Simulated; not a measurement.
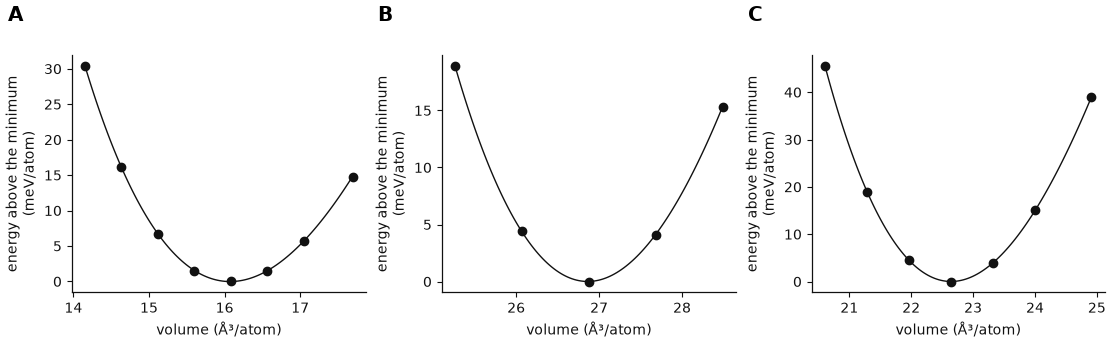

Each panel shows the energy above the minimum against volume for one of these solids: BaH₂, P6_3/mmc (No. 194); Sn, I4_1/amd (No. 141); ZnCu₂SnSe₄, I-4 (No. 82).

Calculation: third-order Birch-Murnaghan fit to density functional energies at scaled volumes of the given relaxed cell, shape and atoms relaxed at each volume (as far as symmetry leaves them free); energies count from the fitted minimum; plane waves with PAW datasets, Γ-centred k mesh. Level: PBEsol, no spin polarisation.

> Match the panels to the solids.

A is BaH₂ (energy above the minimum from 0.0 meV/atom to 30.4 meV/atom, V0 16.07 Å³/atom, B0 34.3 GPa); B is Sn (energy above the minimum from 0.0 meV/atom to 18.9 meV/atom, V0 26.86 Å³/atom, B0 56.1 GPa); C is ZnCu₂SnSe₄ (energy above the minimum from 0.0 meV/atom to 45.5 meV/atom, V0 22.64 Å³/atom, B0 66.2 GPa).

For ZnCu₂SnSe₄, limits of the calculation: the gap is small or closes, and spin-orbit coupling could change it.

Run times: 20 of the runs behind this (inputs of 2 to 8 atoms) took 5.5 s to 17 min of wall time each (median 25 s), on 1 to 2 threads of various Arm Neoverse and Intel Xeon processors. The hosts were shared, so the times are rough. The program was a development build.
